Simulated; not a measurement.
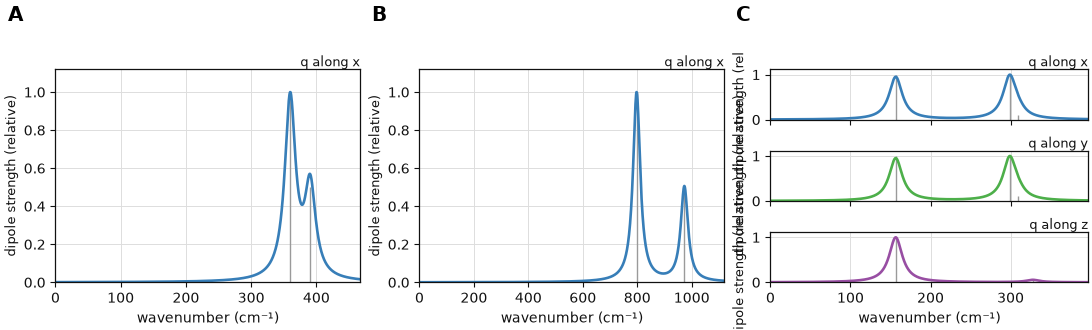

Each panel shows the polar optical modes, transverse and longitudinal, approaching the zone centre along x for one of these solids: GaP, F-43m (No. 216), 19.8 Å³/atom; HfS₂, P-3m1 (No. 164), 20.2 Å³/atom; SiC, F-43m (No. 216), 10.1 Å³/atom.

Method: optical phonons of an insulator on the approach to the zone centre along x, y and z with the field of polar modes, imaginary frequencies are negative; plane waves with PAW datasets. Level: LDA, no spin polarisation.

Which panel belongs to which solid?

A is GaP (strongest line at 359.8, highest clear line at 390.5 cm⁻¹); B is SiC (strongest line at 797.6, highest clear line at 973.0 cm⁻¹); C is HfS₂ (strongest line at 156.5, highest clear line at 298.9 cm⁻¹).

For GaP, limits of the calculation: response not fully shown to be converged on the k mesh.

For HfS₂, limits of the calculation: a crossing between the sampled k points may be missed; response not fully shown to be converged on the k mesh.

Cost: 3 timed runs behind this (LDA phonon) took 78 s to 15 min of wall time each, on one thread of Intel Xeon at 2.5 GHz (Skylake/Cascade Lake). The hosts were shared with other jobs. The program was a development build.
